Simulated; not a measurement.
## Single-point calculation, with input and output: SiC (part 1 of 2)

- system: SiC (slab, 40 atoms in the cell)
- method: DFT PBE, scalar-relativistic, plane waves, PAW, no spin polarisation

The structure derives from an entry of the Crystallography Open Database. It belongs to a series of runs on one base structure; here: the slab at its places in the relaxed adsorbed structure. Figures and captions count atoms from 1; the log counts them from 0 in places.

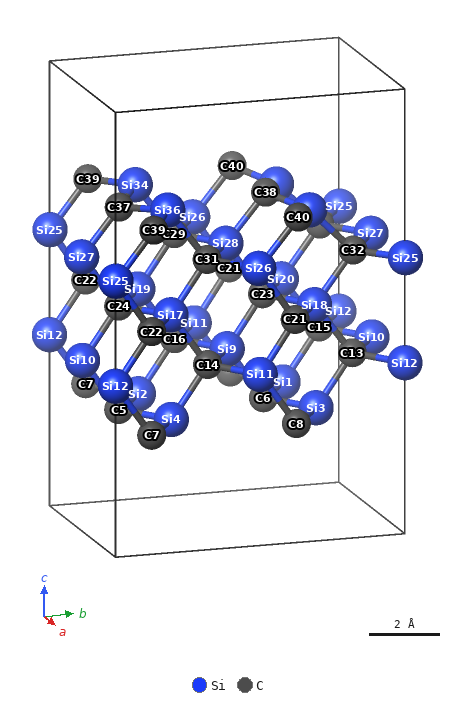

*The structure (ball-and-stick view of the cell of the calculation, with the vacuum cut short, seen slightly off an axis; atoms are numbered from 1 in the order of the input).*

Near neighbours in the crystal (not all of them lie inside the picture): Si has 3 C at 1.77 to 1.96 Å; C has 3 Si at 1.77 to 1.90 Å; Si has 4 C at 1.79 to 1.95 Å; C has 4 Si at 1.85 to 1.96 Å.

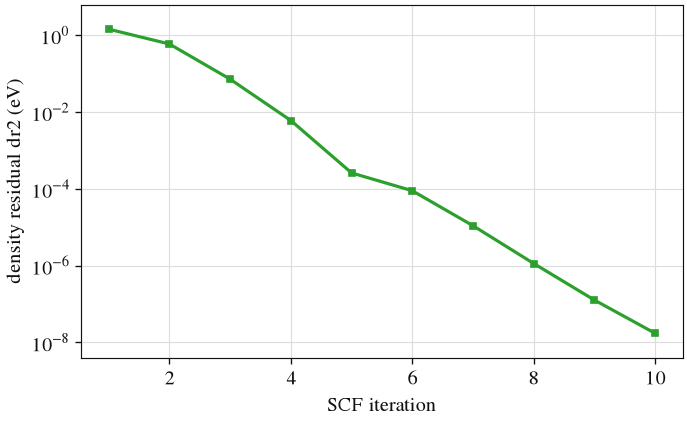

*Convergence of the self-consistent field: density residual dr2 against the SCF iteration.*

The residual falls at every step.

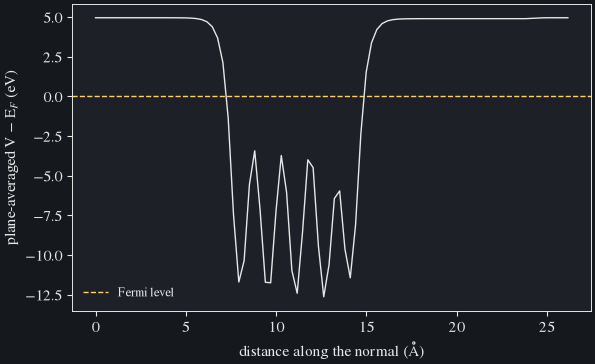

*Plane average of the electrostatic potential energy of an electron across the cell, from the Fermi level.*

The vacuum level lies 4.89 eV above the Fermi level on the upper side and 4.95 eV on the lower.

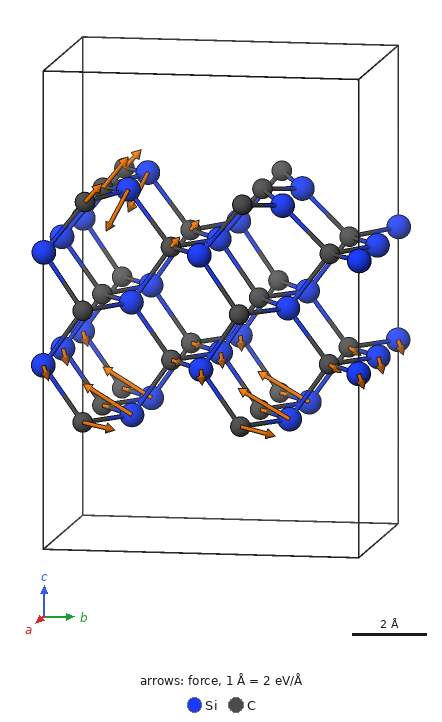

*Forces on the atoms as orange arrows (ball-and-stick view of the cell of the calculation, with the vacuum cut short, seen slightly off an axis); the smallest are left out.*

The largest act on Si1, Si3 (3.34 eV/Å); Si2, Si4 (3.22 eV/Å); Si34 (2.65 eV/Å); Si36 (2.64 eV/Å), among others. Atoms are counted from 1 in the order of the input and aren't labelled in the picture. The geometry is not a stationary point of this energy.

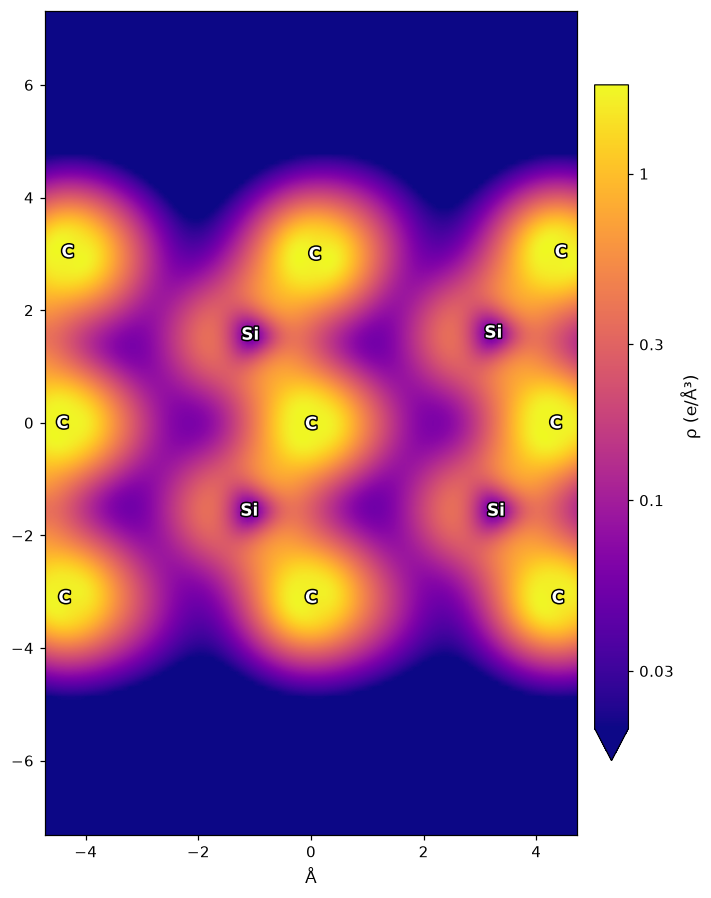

*Valence charge density (pseudo) on the (100) plane of the calculation cell, a cut from vacuum to vacuum.*

The section cuts through C and Si sites. Si–C (1.83 Å): ρ is about 0.9 e/Å³ halfway. Si–C (1.86 Å): the density is about 0.85 e/Å³ at the midpoint. Si–C (1.90 Å): ρ is about 0.81 e/Å³ halfway. Si–C (1.95 Å): ρ at the midpoint is about 0.79 e/Å³. The density dies away to nearly zero in the vacuum. The plotted fields are those of the smooth pseudo-waves, so they aren't physical inside the PAW spheres.

These pictures come from the run below.

### Input file
```yaml
crystal:
  lattice:
    - [6.1938710141, 0.0, 0.0]
    - [0.0, 8.7594563917, 0.0]
    - [0.0, 0.0, 26.4425710141]
  atoms:
    - { symbol: Si, position: [0.25, 0.75, 0.3025424417] }
    - { symbol: Si, position: [0.25, 0.25, 0.3025424417] }
    - { symbol: Si, position: [0.75, 0.75, 0.3025424417] }
    - { symbol: Si, position: [0.75, 0.25, 0.3025424417] }
    - { symbol: C, position: [0.5, 0.125, 0.3025424417] }
    - { symbol: C, position: [0.5, 0.625, 0.3025424417] }
    - { symbol: C, position: [0.0, 0.125, 0.3025424417] }
    - { symbol: C, position: [0.0, 0.625, 0.3025424417] }
    - { symbol: Si, position: [0.5, 0.5, 0.3611020936] }
    - { symbol: Si, position: [0.5, 0.0, 0.3611020936] }
    - { symbol: Si, position: [0.0, 0.5, 0.3611020936] }
    - { symbol: Si, position: [0.0, 0.0, 0.3611020936] }
    - { symbol: C, position: [0.75, 0.875, 0.3611020936] }
    - { symbol: C, position: [0.75, 0.375, 0.3611020936] }
    - { symbol: C, position: [0.25, 0.875, 0.3611020936] }
    - { symbol: C, position: [0.25, 0.375, 0.3611020936] }
    - { symbol: Si, position: [0.7500861858, 0.2482079537, 0.4204385642] }
    - { symbol: Si, position: [0.750937809, 0.7444682885, 0.4187141207] }
    - { symbol: Si, position: [0.2499264148, 0.2482212702, 0.4204612119] }
    - { symbol: Si, position: [0.2490715257, 0.7444607334, 0.4187066654] }
    - { symbol: C, position: [3.8738e-06, 0.6207641325, 0.4198104379] }
    - { symbol: C, position: [1.73892e-05, 0.1249247155, 0.41926039] }
    - { symbol: C, position: [0.5000022515, 0.6220260888, 0.4196468389] }
    - { symbol: C, position: [0.5000099152, 0.1248118263, 0.4189638619] }
    - { symbol: Si, position: [6.06379e-05, 0.0019260424, 0.4793051083] }
    - { symbol: Si, position: [-2.12168e-05, 0.4947949813, 0.4806413804] }
    - { symbol: Si, position: [0.5000331256, -0.0029772534, 0.4777815399] }
    - { symbol: Si, position: [0.5000035906, 0.4955241284, 0.479888786] }
    - { symbol: C, position: [0.2505345944, 0.3735860793, 0.4793576667] }
    - { symbol: C, position: [0.2485505888, 0.877479863, 0.4767419001] }
    - { symbol: C, position: [0.7494507564, 0.3735211386, 0.4793438656] }
    - { symbol: C, position: [0.7515131121, 0.8775234509, 0.4767458245] }
    - { symbol: Si, position: [0.2491068534, 0.7276285928, 0.5258702932] }
    - { symbol: Si, position: [0.254184428, 0.2384255703, 0.5383784902] }
    - { symbol: Si, position: [0.7508731804, 0.7276348221, 0.5258749207] }
    - { symbol: Si, position: [0.7458206164, 0.2383689322, 0.5383092072] }
    - { symbol: C, position: [0.5000146158, 0.1267250118, 0.5303260748] }
    - { symbol: C, position: [0.4999876649, 0.6325392327, 0.5336963664] }
    - { symbol: C, position: [3.51486e-05, 0.1322586876, 0.5332067773] }
    - { symbol: C, position: [-2.34073e-05, 0.6312694644, 0.5347290021] }
basis:
  ecutwfc: 420
kpoints:
  mp_grid: { grid: [3, 2, 1] }
hamiltonian:
  xc: pbe
scf:
  occupations: { method: gaussian, width: 0.05 }
output:
  forces: true
  eigenvalues: true
  write_density: true
  volumetric_format: npy
efield:
  axis: 3
  dipole_correction: true
  ramp_width: 0.04
```

Command:
```bash
dft run input.yaml --threads 4 --pin off --max-ram 12288MiB --backend cpu --events-out ev --progress --plain --runs-dir out
```

### What the program printed
```
Engine: dft, x86_64-unknown-linux-gnu
Pseudopotentials: kind: paw
Pseudopotential: Si, paw, valence charge 4, recommended cutoff 420 eV (normal), Si.paw
Pseudopotential: C, paw, valence charge 4, recommended cutoff 420 eV (normal), C.paw
Functional definition: PBE
  parameter kappa = 0.804
  parameter beta = 0.06672455060314922
  exchange = pbe_x(kappa = kappa, mu = beta*pi^2/3)
  correlation = pbe_c(beta = beta)
Crystal: 40 atoms, lattice volume = 1434.640 Å³
Basis set: ecut = 420 eV, 27997 PW (Γ), exchange–correlation on 90×120×360 points (8 copies of the dense FFT grid, shifted against one another)
Bands: 120, of which v1, the nominal top of the filled ones, is band 80 counted from 1 (79 counted from 0)
Symmetry: 1 space group operations
Space group: P1 (ITA 1), of the structure as read, at distance tolerance 1.1e-4 Å
k-points: 4 of 6 (time reversal used)
Non-local potential: Si, projectors of the file, l = 0: 2, l = 1: 2, l = 2: 2
Non-local potential: C, projectors of the file, l = 0: 2, l = 1: 2, l = 2: 1
PAW form: soft (Blöchl's): semilocal exchange-correlation on the pseudo side does not see the compensation charge
PAW one-centre angular grid: Si, 110 points (default); XC on 64 Gauss nodes
PAW one-centre angular grid: C, 110 points (default); XC on 64 Gauss nodes
Initial density: superposition of atomic densities (neutral atoms: chi_scale 0, normalization atom), corrected by the library's trained network
Initial wavefunctions: pseudopotential atomic-orbital guess
Functional: x = pbe(κ = 0.804, μ = 0.2195149727645171), c = pbe(β = 0.06672455060314922)
```

Run time: the PBE single point behind this (40 atoms in its input) took 18 s of wall time on 4 threads of Intel Xeon Platinum 8375C (Ice Lake), with a peak memory of 2.8 GiB. The host was shared, and the program was a development build.
